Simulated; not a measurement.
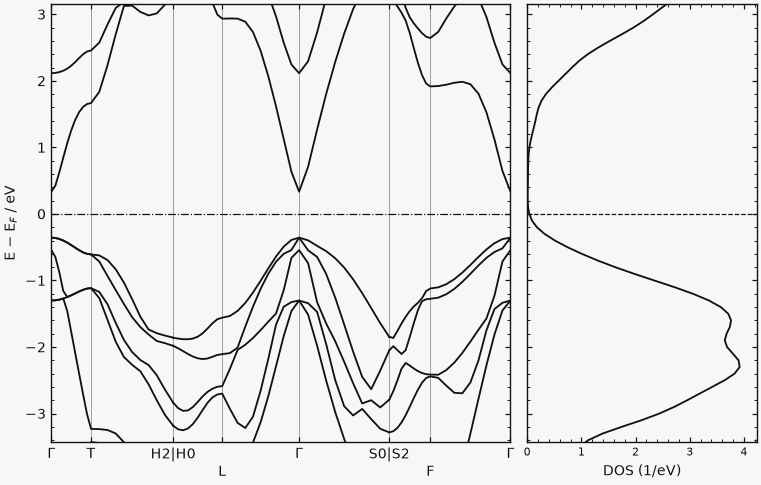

Band structure and density of states. Energies are counted from the Fermi level. The DOS curve is built from the levels of the k mesh with Gaussians 0.55 eV wide, which also blur the band edges; ripples of that width can come from the mesh.

Question: Which of these calculations gave it?
A. AuAg3, space group Pm-3m, 4 atoms in the cell (cubic a = 4.111 Å); LDA
B. rocksalt PbSe, space group Fm-3m, 2 atoms in the primitive cell (cubic a = 6.121 Å); B3LYP
C. NiAs-type ZrC, space group P6_3/mmc, 4 atoms in the cell (a = 3.391 Å, c = 5.290 Å (hexagonal axes)); PBEsol+U
D. ZnCdSe2, space group R3m, 4 atoms in the primitive cell, relaxed with r2SCAN (a = 4.159 Å, c = 20.590 Å (hexagonal axes)); PBE

Answer: D. A semiconductor. The gap along this path is 0.69 eV and direct: both edges lie at Γ. Two bands meet at the valence-band top at Γ: it is doubly degenerate (spin aside). The next level lies only 0.19 eV lower. The direct gaps are 0.69 eV at Γ, 2.27 eV at T and 4.49 eV at L. A rhombohedral lattice: the path Γ–T–H2|H0–L–Γ–S0|S2–F–Γ runs through the special points of its Brillouin zone.

Level of theory: PBE, built-in PAW set, no spin polarisation, no spin-orbit coupling, 8×8×8 k mesh, 420 eV cutoff, Fermi-Dirac smearing of 0.02 eV.

Spin-orbit coupling is left out, which matters for Se. LDA, GGA and most meta-GGA functionals understate gaps. The cell comes from a database of computed structures, and whether it is the stable form of this composition wasn't checked. In reduced coordinates of the cell that was run, L is (0.5, 0, 0) and F is (0.5, 0.5, 0).

Timing: 4 timed runs behind this (inputs of 2 to 4 atoms) needed 15 s to 2 min of wall time each, on 2 threads of various Arm Neoverse and Intel Xeon processors. Among them: PBE band structure (4 atoms), 15 s; LDA band structure (4 atoms), 21 s; B3LYP band structure (2 atoms), 2 min. This isn't a like-for-like benchmark. The hosts were shared, so the times are rough. The program was a development build.
